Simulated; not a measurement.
**Two runs on H**

System: H (2 atoms in the cell).
Method of the first run: DFT PBE, scalar-relativistic, plane waves, PAW, spin-polarised.

The structure derives from a Materials Project entry. Text and figures count atoms from 1; the logs count them from 0 in places.

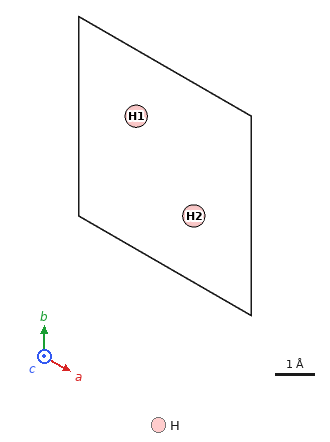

Figure 1. The input geometry (ball-and-stick view of the cell of the calculation, along the c axis; atoms are numbered from 1 in the order of the input).

Input, the first run:
```yaml
crystal:
  lattice:
    - [5.1702470185, 0.0, 0.0]
    - [-2.5851235093, 4.4775652619, 0.0]
    - [0.0, 0.0, 3.96501075]
  atoms:
    - { symbol: H, position: [0.3333333333, 0.6666666667, 0.25], spin: 1.03 }
    - { symbol: H, position: [0.6666666667, 0.3333333333, 0.75], spin: 1.03 }
basis:
  ecutwfc: 420
kpoints:
  mp_grid: { grid: [6, 6, 6] }
hamiltonian:
  xc: pbe
scf:
  occupations: { method: gaussian, width: 0.05 }
output:
  forces: true
  stress: true
  eigenvalues: true
  populations: true
magnetization:
  spin_polarized: true
```

Command:
```bash
dft run input.yaml --threads 1 --pin off --max-ram 1228MiB --backend cpu --events-out ev --progress --plain --runs-dir out
```

Hardware: 1 thread of an x86-64 CPU, shared host.

Output, shortened to warnings, some set-up lines, iterations and results (the first run):
```
Basis set: ecut = 420 eV, 1783 PW (Γ), exchange–correlation on 72×72×54 points (8 copies of the dense FFT grid, shifted against one another)
Symmetry: 24 space group operations
k-points: 28 of 216
Initial density: superposition of atomic densities (chi_scale 0.1, normalization cell)
[...]
SCF iter   1: F=—  HF=-27.153590 eV  |F-HF|=—  |Δ(HF+E_count)|=         —  Δρ=8.44e-3 (↑8.44e-3 ↓1.74e-3)  dr2=3.64e-2  dr2_m=2.14e-2  M=2.000 μB ∫|m|=2.000 μB  β_m=1.00  …
SCF iter   2: F=—  HF=-27.191401 eV  |F-HF|=—  |Δ(HF+E_count)|=   3.78e-2  Δρ=4.92e-3 (↑4.92e-3 ↓3.82e-4)  dr2=1.88e-2  dr2_m=5.06e-3  M=2.000 μB ∫|m|=2.000 μB  β_m=1.00  …
SCF iter   3: F=—  HF=-27.194009 eV  |F-HF|=—  |Δ(HF+E_count)|=   2.61e-3  Δρ=7.56e-4 (↑7.56e-4 ↓5.91e-18)  dr2=4.22e-4  dr2_m=1.20e-4  M=2.000 μB ∫|m|=2.000 μB  β_m=0.30  …
SCF iter   4: F=—  HF=-27.195263 eV  |F-HF|=—  |Δ(HF+E_count)|=   1.25e-3  Δρ=4.97e-5 (↑4.97e-5 ↓3.82e-5)  dr2=1.58e-7  dr2_m=1.51e-6  M=2.000 μB ∫|m|=2.000 μB  β_m=0.65  …
SCF iter   5: F=—  HF=-27.200971 eV  |F-HF|=—  |Δ(HF+E_count)|=   5.71e-3  Δρ=1.15e-5 (↑1.15e-5 ↓2.95e-7)  dr2=3.32e-8  dr2_m=2.85e-8  M=2.000 μB ∫|m|=2.000 μB  β_m=0.56  …
SCF iter   6: F=—  HF=-27.201052 eV  |F-HF|=—  |Δ(HF+E_count)|=   8.09e-5  Δρ=4.19e-6 (↑4.19e-6 ↓4.03e-7)  dr2=5.87e-9  dr2_m=3.59e-9  M=2.000 μB ∫|m|=2.000 μB  β_m=0.78  …
SCF iter   7: F=-27.201052 eV  HF=-27.201051 eV  |F-HF|=1.05e-6  |Δ(HF+E_count)|=   9.86e-7  Δρ=3.14e-7 (↑3.14e-7 ↓1.56e-9)  dr2=5.16e-11  dr2_m=2.09e-11  M=2.000 μB …
SCF 1 converged in 7 iterations: F = -27.201052 eV  dr2 = 5.16e-11
spin ↓ holds no electrons, and the run's convergence does not pin that spin's levels, which the band table publishes (output.eigenvalues, Limitations); what a second solve found of them stands under bands.shift_under_output_density in the report
SCF converged after 7 iterations
Magnetization: 2.0000 μB (2.0000 up, 0.0000 down)
Absolute magnetization: 2.0000 μB (∫|ρ↑−ρ↓|, with the PAW one-centre terms)
Spin contamination: 0.0000 ħ² per cell (⟨S²⟩ above its minimum at these occupations)
Per-site moments (μB) at R_I (Å): [(0.9377728039674651, 1.478155766134573), (0.9377728039674648, 1.478155766134573)]
Free energy (F): -27.201052 eV
Harris-Foulkes:  -27.201051 eV  (|F-HF|=1.05e-6)
Internal energy: -27.201052 eV  (E = F + TS)
E sigma→0 (E₀):  -27.201052 eV
Fermi energy:    -3.097835 eV
--- Per-component energies (eV) ---
  E_band       = -13.960792
  E_kinetic    = 23.941021
  E_local      = -32.309708  (includes V_loc(G=0)·N_el)
  E_nonlocal   = 2.530212
  E_hartree    = 6.683511
  E_xc         = -15.916966
  E_vxc        = -20.378754  (∫ρ·V_xc dr)
  E_paw        = -0.893888  (= ΣΔE_a)
  E_vpaw       = -1.108657  (= ΣTr[D̂ρ^β])
  E_aug_tail   = -0.001905  (compensation charges beyond the density's cutoff)
  E_ewald      = -11.233327
  E_smearing   = -0.000000  (= −TS)
  E_closure    = -0.000000  (closes the sum)
  Σ components = -27.201052   (vs F -27.201052, Δ=0.00e0)
--- Forces (eV/Å), atoms counted from 1 ---
  atom   1  H      0.00000000     0.00000000     0.00000000
  atom   2  H     -0.00000000    -0.00000000     0.00000000
  max |Σ_I F_I| component: 9.04e-21 eV/Å
--- Stress (GPa, compression-positive) ---
        0.114598       0.000000       0.000000
        0.000000       0.114598       0.000000
        0.000000       0.000000       0.142301
  P = ⅓ Tr σ = 0.1238 GPa (1.238 kbar)
--- Löwdin populations: 2 sites ---
  site symbol       q [e]    m [muB]
     0      H      0.9980     0.9980
     1      H      0.9980     0.9980
  spilling = 0.002011 (of n_electrons = 2.000000)
```

The input of the second run differs as follows (lines with − go, lines with + come):
```diff
-    - [0.0, 0.0, 3.96501075]
+    - [0.0, 0.0, 3.73403925]
```

Predict how the results change.

With the same functional and potentials, the second run lies 2.8 meV per atom higher. The gap on the mesh goes from 6.65 to 6.58 eV. The volume per atom goes from 45.90 to 43.22 Å³. The number of SCF iterations is the same. The plane waves at Γ go from 1783 to 1723.

Output, shortened to warnings, some set-up lines, iterations and results (the second run):
```
Basis set: ecut = 420 eV, 1723 PW (Γ), exchange–correlation on 72×72×50 points (8 copies of the dense FFT grid, shifted against one another)
Symmetry: 24 space group operations
k-points: 28 of 216
Initial density: superposition of atomic densities (chi_scale 0.1, normalization cell)
[...]
SCF iter   1: F=—  HF=-27.147510 eV  |F-HF|=—  |Δ(HF+E_count)|=         —  Δρ=8.76e-3 (↑8.76e-3 ↓1.80e-3)  dr2=3.71e-2  dr2_m=2.17e-2  M=2.000 μB ∫|m|=2.000 μB  β_m=1.00  …
SCF iter   2: F=—  HF=-27.185459 eV  |F-HF|=—  |Δ(HF+E_count)|=   3.79e-2  Δρ=5.13e-3 (↑5.13e-3 ↓4.08e-4)  dr2=1.92e-2  dr2_m=5.17e-3  M=2.000 μB ∫|m|=2.000 μB  β_m=1.00  …
SCF iter   3: F=—  HF=-27.188327 eV  |F-HF|=—  |Δ(HF+E_count)|=   2.87e-3  Δρ=7.63e-4 (↑7.63e-4 ↓7.37e-18)  dr2=3.98e-4  dr2_m=1.15e-4  M=2.000 μB ∫|m|=2.000 μB  β_m=0.30  …
SCF iter   4: F=—  HF=-27.189597 eV  |F-HF|=—  |Δ(HF+E_count)|=   1.27e-3  Δρ=5.40e-5 (↑5.40e-5 ↓3.93e-5)  dr2=2.83e-7  dr2_m=1.56e-6  M=2.000 μB ∫|m|=2.000 μB  β_m=0.65  …
SCF iter   5: F=—  HF=-27.195343 eV  |F-HF|=—  |Δ(HF+E_count)|=   5.75e-3  Δρ=1.42e-5 (↑1.42e-5 ↓4.11e-7)  dr2=5.15e-8  dr2_m=4.16e-8  M=2.000 μB ∫|m|=2.000 μB  β_m=0.56  …
SCF iter   6: F=—  HF=-27.195423 eV  |F-HF|=—  |Δ(HF+E_count)|=   7.97e-5  Δρ=4.43e-6 (↑4.43e-6 ↓4.40e-7)  dr2=6.32e-9  dr2_m=3.82e-9  M=2.000 μB ∫|m|=2.000 μB  β_m=0.78  …
SCF iter   7: F=-27.195431 eV  HF=-27.195428 eV  |F-HF|=2.89e-6  |Δ(HF+E_count)|=   5.28e-6  Δρ=5.43e-7 (↑5.43e-7 ↓6.55e-9)  dr2=2.16e-10  dr2_m=5.87e-11  M=2.000 μB …
SCF 1 converged in 7 iterations: F = -27.195431 eV  dr2 = 2.16e-10
spin ↓ holds no electrons, and the run's convergence does not pin that spin's levels, which the band table publishes (output.eigenvalues, Limitations); what a second solve found of them stands under bands.shift_under_output_density in the report
SCF converged after 7 iterations
Magnetization: 2.0000 μB (2.0000 up, 0.0000 down)
Absolute magnetization: 2.0000 μB (∫|ρ↑−ρ↓|)
Spin contamination: 0.0000 ħ² per cell (⟨S²⟩ above its minimum at these occupations)
Per-site moments (μB) at R_I (Å): [(0.9343415745293902, 1.4523425586723413), (0.9343415745293904, 1.4523425586723413)]
Free energy (F): -27.195431 eV
Harris-Foulkes:  -27.195428 eV  (|F-HF|=2.89e-6)
Internal energy: -27.195431 eV  (E = F + TS)
E sigma→0 (E₀):  -27.195431 eV
Fermi energy:    -3.077421 eV
--- Per-component energies (eV) ---
  E_band       = -13.876390
  E_kinetic    = 23.988925
  E_local      = -32.072493  (includes V_loc(G=0)·N_el)
  E_nonlocal   = 2.533489
  E_hartree    = 6.595482
  E_xc         = -15.937002
  E_vxc        = -20.404950  (∫ρ·V_xc dr)
  E_paw        = -0.895266  (= ΣΔE_a)
  E_vpaw       = -1.110395  (= ΣTr[D̂ρ^β])
  E_aug_tail   = -0.001887  (compensation charges beyond the density's cutoff)
  E_ewald      = -11.406678
  E_smearing   = -0.000000  (= −TS)
  E_closure    = 0.000000  (closes the sum)
  Σ components = -27.195431   (vs F -27.195431, Δ=0.00e0)
--- Forces (eV/Å), atoms counted from 1 ---
  atom   1  H     -0.00000000     0.00000000     0.00000000
  atom   2  H      0.00000000    -0.00000000     0.00000000
  max |Σ_I F_I| component: 1.81e-20 eV/Å
--- Stress (GPa, compression-positive) ---
        0.152299      -0.000000      -0.000000
       -0.000000       0.152299       0.000000
       -0.000000       0.000000       0.199147
  P = ⅓ Tr σ = 0.1679 GPa (1.679 kbar)
--- Löwdin populations: 2 sites ---
  site symbol       q [e]    m [muB]
     0      H      0.9980     0.9980
     1      H      0.9980     0.9980
  spilling = 0.001988 (of n_electrons = 2.000000)
```

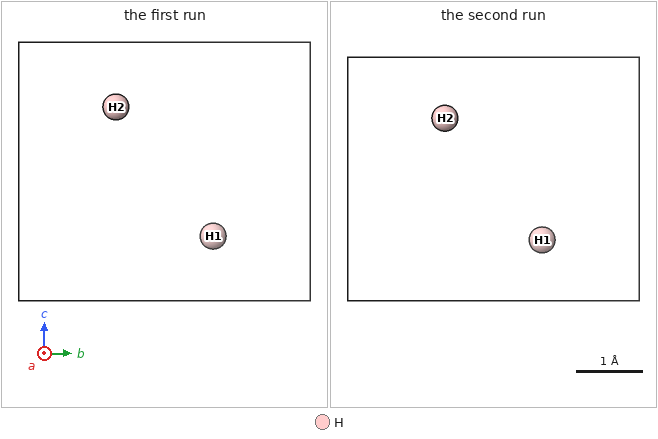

Figure 2. The two input geometries at one scale (ball-and-stick view of the cell of the calculation, along the a axis). No atom moves by more than 0.005 Å relative to the cell. The volume changes by −5.8 %, with a = b stay at 5.170 Å, c 3.965 → 3.734 Å (−5.8 %).

The two runs side by side:

```csv
quantity,the first run,the second run
outcome,converged,converged
free energy per atom (eV),−13.6005,−13.5977
gap on the mesh (eV),6.65,6.58
net moment of the cell (μB),2.00,2.00
absolute moment of the cell (μB),2.00,2.00
pressure (GPa),0.12,0.17
volume per atom (Å³),45.90,43.22
largest force (eV/Å),0.000,0.000
SCF iterations,7,7
irreducible k-points,28,28
plane waves at Γ,1783,1723
wall time (shared host),11 s,7.2 s
```
